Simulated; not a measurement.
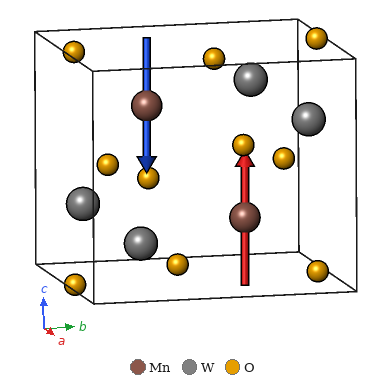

We look at a spheres-only model of the crystal slightly off an axis. The wireframe shows the simulation cell. Arrows are the site magnetic moments above 0.25 μB (those induced on non-metal atoms are left out); longer means larger, and red and blue are up and down (without spin-orbit coupling the axis itself is arbitrary).

This is the lowest state found for MnWO$_{4}$. The calculation used DFT, PAW plane waves, PBE+U, with plane waves up to 420 eV, k-grid 4×3×4, Methfessel-Paxton smearing of 0.23 eV, U_eff = 2.98 eV on Mn d, collinear spins.

**Classify the order and state the moments.**

Antiferromagnetic (within this cell). Site moments: 1 Mn +4.2 μB and 1 Mn −4.2 μB. The net spin moment of the whole cell is 0.0 μB.

This is a structure as deposited in the Crystallography Open Database, scaled to 102.0 % of the listed volume, not relaxed. A calculation with the program used it as input.

Time and hardware: the run behind this (12 atoms in its input) took 85 s of wall time on 2 threads (processor not recorded). The program was a development build.
